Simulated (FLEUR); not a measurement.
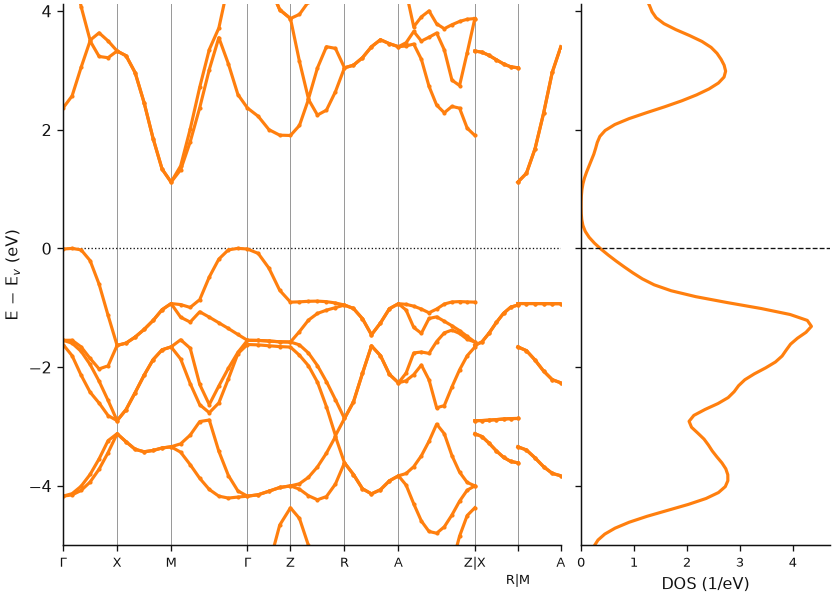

Band structure and density of states. Energies are counted from the top of the valence band. The DOS curve is built from the levels of the k mesh with Gaussians 0.55 eV wide, which also blur the band edges; ripples of that width can come from the mesh.

System: PbO, space group P4/nmm (No. 129), 4 atoms in the cell; a = 3.990 Å, c = 5.010 Å (tetragonal axes).

Computed with FLEUR: LDA, all-electron, no spin polarisation, no spin-orbit coupling, 7×7×6 k mesh, Fermi-Dirac smearing of 0.05 eV.

### Metal, semiconductor or insulator, and what is the gap?

The bands leave a gap. The gap along this path is 1.12 eV and indirect, from the valence-band top between M and Γ to the conduction-band bottom at M; the smallest direct gap is 2.05 eV, at M. At Γ the top valence band lies only 0.01 eV lower.

### What are the direct gaps at X, Z and Γ?

The direct gaps are 4.96 eV at X, 2.81 eV at Z and 2.38 eV at Γ.

Spin-orbit coupling is left out, which matters for Pb.

The LDA band structure behind this (4 atoms in its input) needed 3.4 min on one thread of Arm Neoverse V2. Launch command: `inpgen -f crystal.txt -profile fastHighL; fleur_MPI; fleur_MPI (bands)`. The host was shared with other jobs, which can slow a run.
